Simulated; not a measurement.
System: Ca.

Space group I4/mmm. This isn't the usual form at ambient conditions. The cell comes from a database of computed structures, not from a measurement.

The calculation's input:

```
crystal:
  lattice:
    - [-2.2052049036, 2.2052049036, 2.19611481]
    - [2.2052049036, -2.2052049036, 2.19611481]
    - [2.2052049036, 2.2052049036, -2.19611481]
  atoms:
    - { symbol: Ca, position: [0.5, 0.5, 0.0] }
basis:
  ecutwfc: 420
  fft_grid_basis: typed
kpoints:
  mp_grid: { grid: [12, 12, 12] }
hamiltonian:
  xc: pbe
  pseudopotentials: { kind: paw }
scf:
  occupations: { method: gaussian, width: 0.05 }
output:
  forces: true
  stress: true
  eigenvalues: true
  bader: true
  write_density: true
  volumetric_format: npy
  elf: true
```

Command:

```sh
dft run input.yaml --threads 1 --pin off --max-ram 2560MiB --backend cpu --events-out ev --progress --plain --runs-dir out
```

The picture shows the conventional cell (a = 4.41 Å, b = 4.41 Å, c = 4.39 Å, α = 90.00°, β = 90.00°, γ = 90.00°).

Theory: DFT PBE, scalar-relativistic, plane waves, PAW.

> Predict the deformation density (crystal less neutral atoms): where will charge gather?

Over the whole cell, outside the masked cores, the largest gain, 0.008 e/Å³, lies 2.4 Å from a calcium nucleus, and the largest loss, 0.011 e/Å³, lies 1.3 Å from a calcium nucleus.
In all about 0.12 e an atom is rearranged against the free atoms.

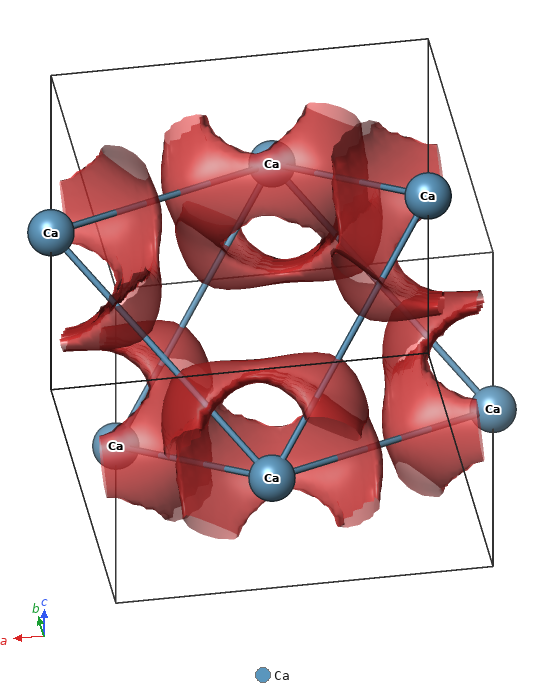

Computed deformation density: red surfaces at −0.008, none at +0.008 e/Å³, in the conventional cell seen at an oblique angle (the regions close to the nuclei are left out).

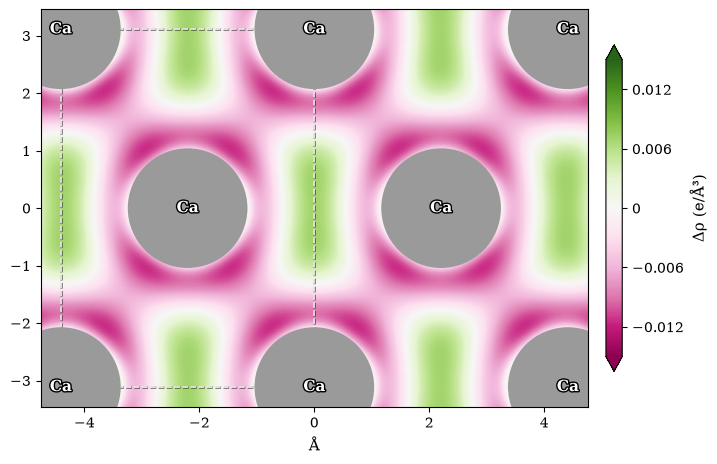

Computed deformation density: a map on the (011̄) plane of the conventional cell, with grey discs over the atomic cores.

Cores are masked to 1.0 Å (Ca).

The plotted fields are those of the smooth pseudo-waves, so they aren't physical inside the PAW spheres.

Cost of the run: 12 s on 1 thread of Arm Neoverse N1 (shared host), peak memory 0.33 GiB.
